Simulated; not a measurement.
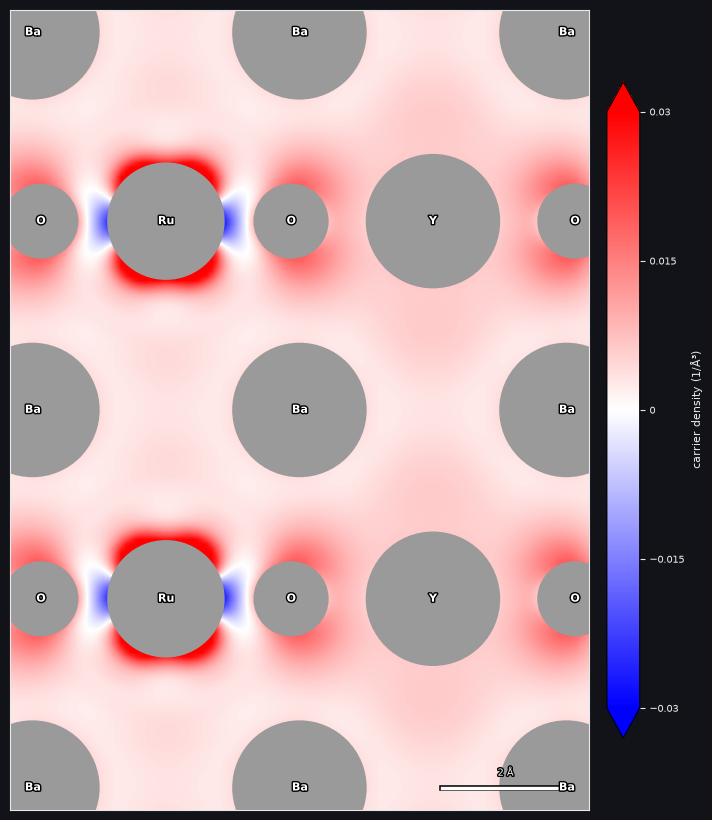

Figure 1: Ba$_{2}$YRuO$_{6}$. Where the hole sits when 1 electron is taken from the 10-atom cell of the calculation (uniform compensating background, atoms fixed); the change of density for each carrier, counted positive where the carrier is: a map on the (101) plane of the conventional cell, with grey discs over the atomic cores. Cores are masked to 1.0 Å (Ba), 1.0 Å (Y), 0.9 Å (Ru) and 0.6 Å (O).

Space group Fm-3m; the calculation finds a residual pressure of about 2 GPa at this fixed cell. It comes out metallic at this level (no spin, no Hubbard term), which in such compounds can be an artefact.

Level of theory: DFT PBE, scalar-relativistic, plane waves, PAW.

Core electrons are frozen (PAW), so the fields are smoothed inside the atomic spheres.

Input file:

```
crystal:
  lattice:
    - [0.0, 4.1695, 4.1695]
    - [4.1695, 0.0, 4.1695]
    - [4.1695, 4.1695, 0.0]
  atoms:
    - { symbol: Ba, position: [0.25, 0.25, 0.25] }
    - { symbol: Ba, position: [0.75, 0.75, 0.75] }
    - { symbol: "Y", position: [0.0, 0.0, 0.0] }
    - { symbol: Ru, position: [0.5, 0.5, 0.5] }
    - { symbol: O, position: [0.7343, 0.2657, 0.2657] }
    - { symbol: O, position: [0.2657, 0.7343, 0.2657] }
    - { symbol: O, position: [0.2657, 0.7343, 0.7343] }
    - { symbol: O, position: [0.7343, 0.2657, 0.7343] }
    - { symbol: O, position: [0.2657, 0.2657, 0.7343] }
    - { symbol: O, position: [0.7343, 0.7343, 0.2657] }
total_charge: 1.0
basis:
  ecutwfc: 500
  fft_grid_basis: typed
kpoints:
  mp_grid: { grid: [6, 6, 6] }
hamiltonian:
  xc: pbe
scf:
  occupations: { method: gaussian, width: 0.05 }
output:
  forces: true
  stress: true
  eigenvalues: true
  bader: true
  write_density: true
  volumetric_format: npy
```

Run with:

```sh
dft run input.yaml --threads 2 --pin off --max-ram 4096MiB --backend cpu --events-out ev --progress --plain --runs-dir out
```

The picture shows the conventional cell (a = 8.34 Å, b = 8.34 Å, c = 8.34 Å, α = 90.00°, β = 90.00°, γ = 90.00°).

> Describe the change of density.

Summed over atomic cells sized by the Bader volumes, the hole divides as O about 60 %, Ba about 20 %, Ru about 15 % and Y little; these cells fill 30 % (Ba), 10 % (Y), under 10 % (Ru) and 55 % (O) of the volume, so no element is strongly preferred. Over the whole cell, outside the cores, it is densest at the edge of the masked core of Ru. The counter-flow of charge adds up to under 0.1 e for each carrier. These are shares of the net change, screening included; the states that take the carrier can be more concentrated. This is very heavy doping, far beyond the dilute limit.

Timing: of two timed runs behind this (inputs of 10 atoms), the shorter needed 31 s of wall time and the longer 33 s, on 2 threads of Arm Neoverse V2. The hosts were shared with other jobs. The program was a development build.
